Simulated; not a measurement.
The structure in question:

```yaml
crystal:
  lattice:
    - [2.92155, 0.00000, 0.00000]
    - [0.00000, 2.92155, 0.00000]
    - [0.00000, 0.00000, 2.73152]
  atoms:
    - { symbol: Cu, position: [0.00000, 0.00000, 0.00000] }
    - { symbol: Cu, position: [0.50000, 0.50000, 0.50000] }
```

> Work out the structure from the coordinates.

The element is copper. The space group is I4/mmm (No. 139); the lattice is body-centred tetragonal. The cell holds two atoms.

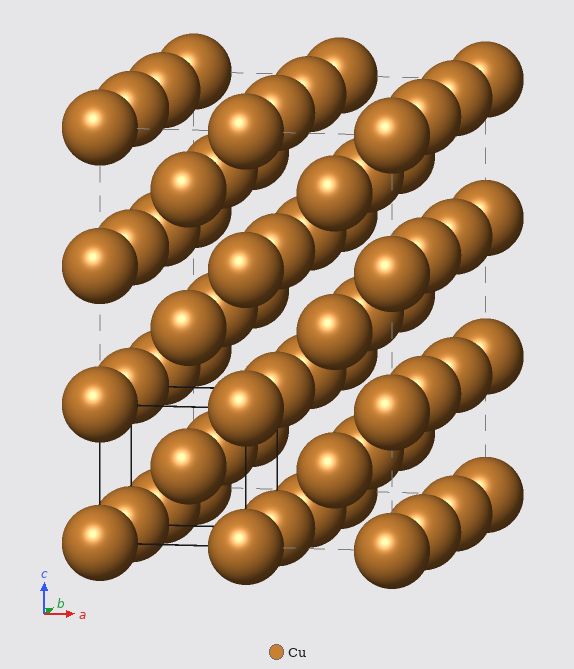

We look at a spheres-only model of the crystal slightly off an axis. The drawing covers 2×3×3 cells, and the solid lines enclose one conventional unit cell. Colours: copper orange.

Starting structure: a structure listed in the Materials Project. Later steps of the study changed the cell or its atoms. A calculation with the program used it as input.

At this level of theory the cell isn't at rest (compressed, at 4 GPa), so its distances can differ from those at equilibrium, the more so the softer the solid.

Run time: the PBE single point behind this (2 atoms in its input) took 7.5 s on one thread (processor not recorded). The program was a development build.
